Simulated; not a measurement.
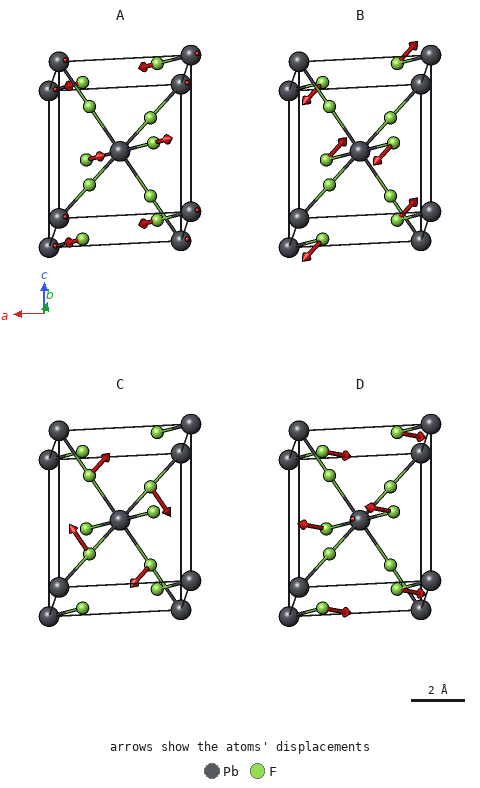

Four modes of solid PbF4 at the zone centre of a doubled cell, in no order (one member of each degenerate set). Displacements are drawn as red arrows; their common scale and sign are arbitrary. A ball-and-stick model of the cell of the calculation, seen from a free direction.

Method: DFT PBEsol, scalar-relativistic, plane waves, PAW. Settings: plane-wave cutoff 420 eV; k-point mesh 6 × 6 × 6; occupations gaussian; smearing width 0.05 eV; no spin polarisation.

Frequencies are those without the non-analytic (LO–TO) term.

### Rank the modes by frequency, softest first.

C (41 cm⁻¹), D (120 cm⁻¹), B (156 cm⁻¹), A (592 cm⁻¹). C, non-degenerate: The Pb and F (4e) atoms stay at rest; atoms of one kind move against one another, with no net shift of their sublattice; the F–Pb bond lengths don't change to first order, so for these it is a bending, tilting or sliding motion. D, non-degenerate: The F (4c) atoms stay at rest; all motion is along [1 1 0] of the drawn cell; atoms of one kind move against one another, with no net shift of any sublattice; it mainly bends the F–Pb bonds; the kinetic energy is shared as F 89 %, Pb 11 %. B, doubly degenerate: The Pb and F (4c) atoms stay at rest; all motion is along [1 1 −1] of the drawn cell; atoms of one kind move against one another, with no net shift of their sublattice; the F–Pb bond lengths don't change to first order, so for these it is a bending, tilting or sliding motion. A, non-degenerate: The F (4c) atoms stay at rest; all motion is along [1 −1 0] of the drawn cell; atoms of one kind move against one another, with no net shift of any sublattice; of the bonds it mainly stretches F–Pb, some lengthening while others shorten; the kinetic energy is shared as F 85 %, Pb 15 %.

Timing: the PBEsol phonon run behind this took 4.3 min of wall time on 2 threads of Arm Neoverse V2, with a peak memory of 0.94 GiB. Launch command: `dft run input.yaml --threads 2 --pin off --max-ram 5120MiB --backend cpu --events-out ev --progress --plain --runs-dir out`. The host was shared with other jobs. The program was a development build.
